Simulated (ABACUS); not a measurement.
# Energy of TlBiTe₂ along an even scaling of the cell

System: TlBiTe₂ (4 atoms in the cell).
Method: Kohn-Sham DFT of a periodic cell, PBEsol, PseudoDojo NC SR 0.4.1 PBEsol standard, no spin polarisation (ABACUS 3.10.1).

The 5 runs differ only in the geometry, by an even scaling of the cell at fixed fractional positions. The structure derives from an entry of the Crystallography Open Database.

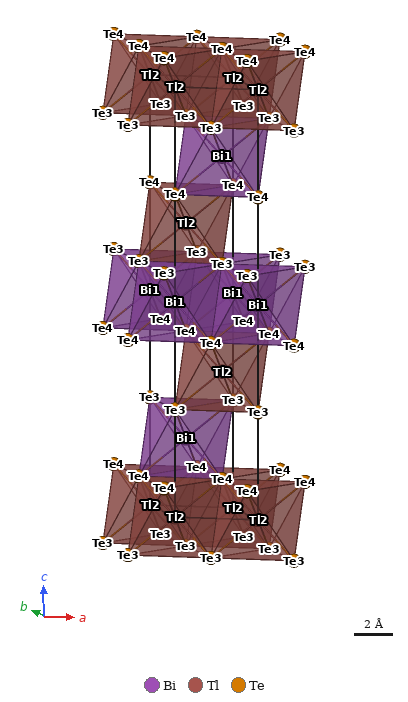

Figure 1. The structure of run 3 (polyhedral view of the cell 3 times as large as that of the calculation, set on its symmetry axes, seen slightly off an axis; polyhedra are completed across the faces of the cell; atoms are numbered from 1 in the order of the input). An atom can appear more than once, as a periodic image.

## The input of run 3
```
INPUT_PARAMETERS
suffix              TlBiTe2
calculation         scf
basis_type          pw
pseudo_dir          ./
symmetry            1
dft_functional      pbesol
ecutwfc             83
pseudo_rcut         7
nspin               1
nbands              36
ks_solver           dav
smearing_method     fd
smearing_sigma      0.00367493
scf_thr             1e-08
scf_nmax            100
mixing_type         broyden
mixing_beta         0.7
cal_force           1
cal_stress          1
kpar                4
```

## File STRU of run 3
```
ATOMIC_SPECIES
Bi 208.9804 Bi.upf
Tl 204.3800 Tl.upf
Te 127.6000 Te.upf

LATTICE_CONSTANT
1.8897261246

LATTICE_VECTORS
2.2481402461 1.2979643763 7.6541585750
-2.2481402461 1.2979643763 7.6541585750
0.0000000000 -2.5959287525 7.6541585750

ATOMIC_POSITIONS
Direct

Bi
0.0
1
0.5000000000 0.5000000000 0.5000000000 1 1 1

Tl
0.0
1
0.0000000000 0.0000000000 0.0000000000 1 1 1

Te
0.0
2
0.2500000000 0.2500000000 0.2500000000 1 1 1
0.7500000000 0.7500000000 0.7500000000 1 1 1
```

## File KPT of run 3
```
K_POINTS
0
Gamma
7 7 7 0 0 0
```

Command:
```bash
OMP_NUM_THREADS=1 mpirun -np 4 abacus > log
```

Run 2 differs from it as follows:
```diff
-2.2481402461 1.2979643763 7.6541585750
--2.2481402461 1.2979643763 7.6541585750
-0.0000000000 -2.5959287525 7.6541585750
+2.2327415420 1.2890739303 7.6017311860
+-2.2327415420 1.2890739303 7.6017311860
+0.0000000000 -2.5781478605 7.6017311860
```

## Results, with one run withheld

```tsv
run	volume per atom (Å³)	free energy per atom, from the lowest run given (meV)	pressure (GPa)	gap on the mesh (eV)
1	32.135	0.00	0.96	0.12
2	32.819	?	?	?
3	33.502	0.08	−0.93	0.23
4	34.186	5.72	−1.72	0.27
5	34.870	14.54	−2.42	0.32
```

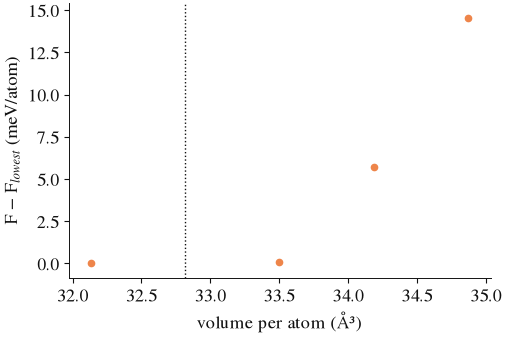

Figure 2. Free energy per atom of the runs given; the dotted line marks run 2.

What should run 2 give?

A quadratic polynomial in V^(−2/3) (the Birch–Murnaghan form), fitted to the 4 runs given, misses them by at most 0.02 meV per atom. With x = V^(−2/3) − 0.09595 Å⁻², it reads F = 0.98733 − 3559.5 x + 1.0816e+06 x² (meV per atom). At run 2 it gives −1.94 meV per atom, and the run itself gives −1.97. The slope of the fit gives a pressure −dF/dV of −0.03 GPa there, and the run prints −0.04 GPa. The fit has its minimum at 32.799 Å³ per atom, where V d²F/dV² gives 44.7 GPa. Cell shape and fractional positions are held, so this is the stiffness under even scaling; the relaxed bulk modulus wasn't computed. The gap on the mesh goes, without turning, from 0.12 eV in run 1 to 0.32 eV in run 5; run 2 has 0.17 eV. These are gaps of this functional on this mesh, which can miss the band edges; they aren't the measured gap.

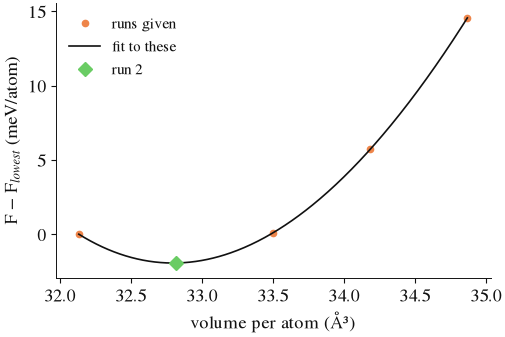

Figure 3. The fit and the withheld run.

## Some lines of the output (run 2)
```
[...]
                          Volume (Bohr^3) = 885.884
                             Volume (A^3) = 131.274
 E_Fermi        0.7161598472         9.7438546008
 E_Fermi        0.7178577251         9.7669554146
 E_Fermi        0.7160087487         9.7417987996
 E_Fermi        0.7162475910         9.7450484160
 E_Fermi        0.7162477526         9.7450506156
 E_Fermi        0.7163110352         9.7459116191
 E_KS(sigma->0) -704.0269240095      -9578.7777119423
 E_Fermi        0.7163152481         9.7459689391
 final etot is -9578.778215 eV
 EFERMI = 9.7459689391 eV
 TOTAL-PRESSURE: -0.395425 KBAR
 !FINAL_ETOT_IS -9578.7782149643699086 eV
```

Notes: Spin–orbit coupling is left out, which matters for Bi and Tl.

Run times: 5 timed runs behind this (PBEsol equation of state; inputs of 4 atoms) took 5 to 7.8 min of wall time each (median 6.7 min), on 4 MPI ranks of Intel Xeon Platinum 8375C (Ice Lake). The hosts were shared, so the times are rough.
